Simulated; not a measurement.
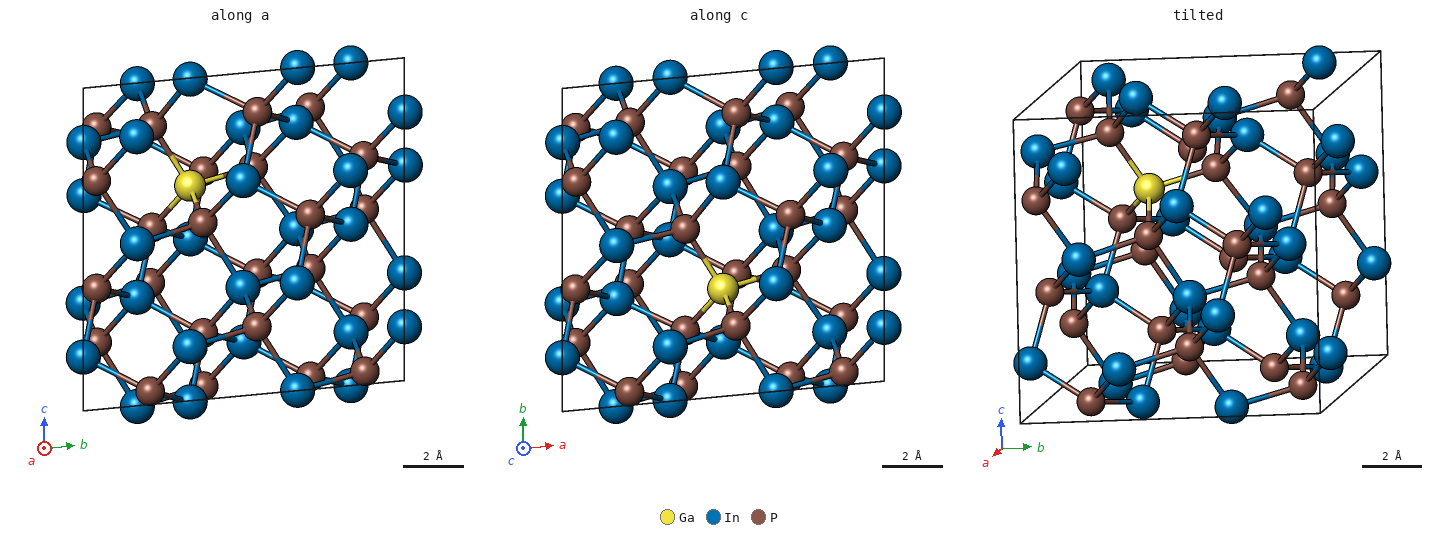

The figure gives a ball-and-stick picture of the atoms, viewed along the a axis, along the c axis and slightly off an axis. The wireframe shows the simulation cell. Cell: a = 10.884 Å, b = 10.884 Å, c = 10.884 Å, α = 84.04°, β = 84.04°, γ = 84.04°.

What is this?

The formula is In₂₃GaP₂₄. It belongs to space group R3 (No. 146) and has a rhombohedral (trigonal R) lattice. Content of the cell: 23 In, 1 Ga, 24 P (Z = 1). Around each Ga lie four P in a tetrahedral arrangement at about 2.4 Å. Each In atom has four P in a tetrahedral arrangement at about 2.6 Å around it. The coordination, counted out to bonding distance, is P 4. The bonds build a three-dimensional framework.

Origin of the cell: a structure listed in the Materials Project, repeated into a supercell with a point defect put in. The atoms were relaxed in a fixed cell with the program, DFT PBE, scalar-relativistic, plane waves, PAW.

Cost: a run of the PBE relaxation behind this (48 atoms in its input) took 4 min of wall time on 4 threads of Arm Neoverse V1, with a peak memory of 3.7 GiB. The host was shared, and the program was a development build.
